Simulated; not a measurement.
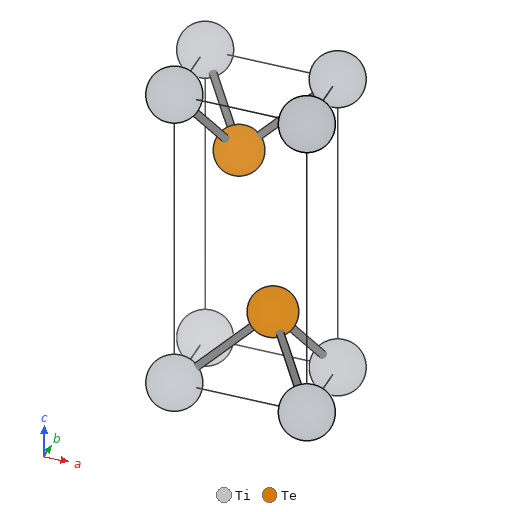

System: TiTe₂, space group P-3m1 (No. 164). The picture shows the conventional cell.

The given structure:
```
CELL_PARAMETERS angstrom
3.77700 0.00000 0.00000
-1.88850 3.27098 0.00000
0.00000 0.00000 6.49800
ATOMIC_POSITIONS crystal
Ti 0.00000 0.00000 0.00000
Te 0.66667 0.33333 0.26280
Te 0.33333 0.66667 0.73720
```

How it was computed, with an electronic-structure code: volume and cell lengths of one structure relaxed by several density functionals; plane waves with PAW datasets, Γ-centred k mesh. All runs: no spin polarisation.

occupations Gaussian; smearing width 0.1 eV.

The space group named is that of the starting cell.

What does the calculation give for the volume by functional? The cases: PBEsol; PBE; PBE+D3(BJ).

PBE+D3(BJ) gives 25.17 Å³/atom, PBEsol 25.42 Å³/atom and PBE 28.37 Å³/atom.

```json
{"functional": "PBEsol", "volume (Å³/atom)": "25.42"}
{"functional": "PBE", "volume (Å³/atom)": "28.37"}
{"functional": "PBE+D3(BJ)", "volume (Å³/atom)": "25.17"}
```

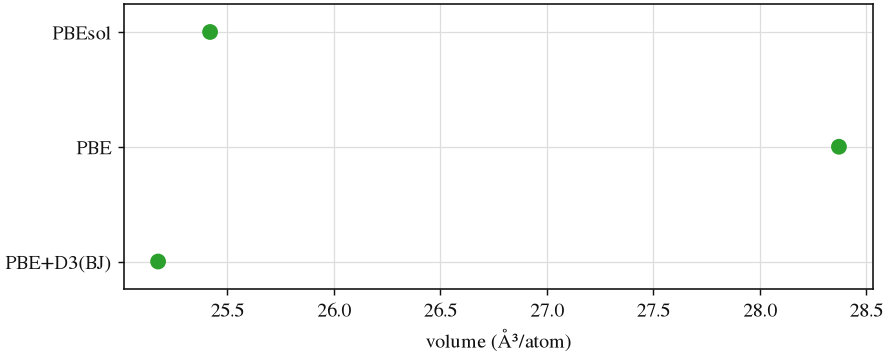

Wall times with 3 atoms in the input, where recorded: PBEsol cell relaxation, 2.3 min; PBE+D3(BJ) cell relaxation, 2.6 min; PBE cell relaxation, 4.3 min. They ran on one thread of Arm Neoverse V2. Each time covers all that its run computed. The hosts were shared with other jobs. The program was a development build.
